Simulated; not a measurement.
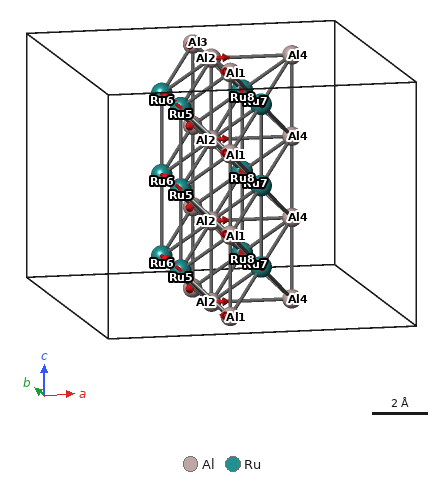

This is a relaxation of a wire of composition AlRu. The starting structure is drawn; red arrows show the displacements (the part carried along by the change of the cell is left out), magnified 5 times.

Style: ball-and-stick. Shown: the 3 repeat of the cell, with the vacuum cut short, slightly off an axis.

Case: wire along [0 0 1], 8 atoms a period.

Computed with DFT PBE, scalar-relativistic, plane waves, PAW. Settings: plane-wave cutoff 420 eV; k-point mesh 1 × 1 × 18; occupations gaussian; smearing width 0.05 eV; no spin polarisation; cell relaxed at fixed a, b, alpha, beta, gamma; force threshold 0.02 eV/Å; at most 45 steps.

**What happened in the run?**

The energy falls by 0.905 eV per cell of the calculation in 6 accepted moves (7 points after the start). The largest force component goes from 1.1 to 0.008 eV/Å. The SCF was repeated once at an unchanged geometry on a basis and grid sized afresh for the cell, which shifted the energy by 3.6 meV per cell of the calculation at most. The largest moves relative to the centre of the atoms, 0.19 Å, are those of Ru5 and Ru6. Largest moves by element: Ru 0.19 Å, Al 0.14 Å. Along the periodic axis the drawn cell goes c 9.012 → 8.297 Å (−7.9 %). Among the contacts that change: Ru5–Ru6 3.004 → 2.616 Å, Ru5–Ru5 3.004 → 2.766 Å, Al1–Al1 3.004 → 2.766 Å, Al2–Al4 3.004 → 2.835 Å.

Limits of the set-up: the k-point mesh may be coarse for a cell with partly filled bands.

Run time: the PBE cell relaxation behind this (8 atoms in its input) took 1.9 min on 4 threads of Intel Xeon Platinum 8175M (Skylake/Cascade Lake), with a peak memory of 1.2 GiB. Command: `dft run input.yaml --threads 4 --pin off --max-ram 11264MiB --backend cpu --events-out ev --progress --plain --runs-dir out`. The host was shared with other jobs. The program was a development build.
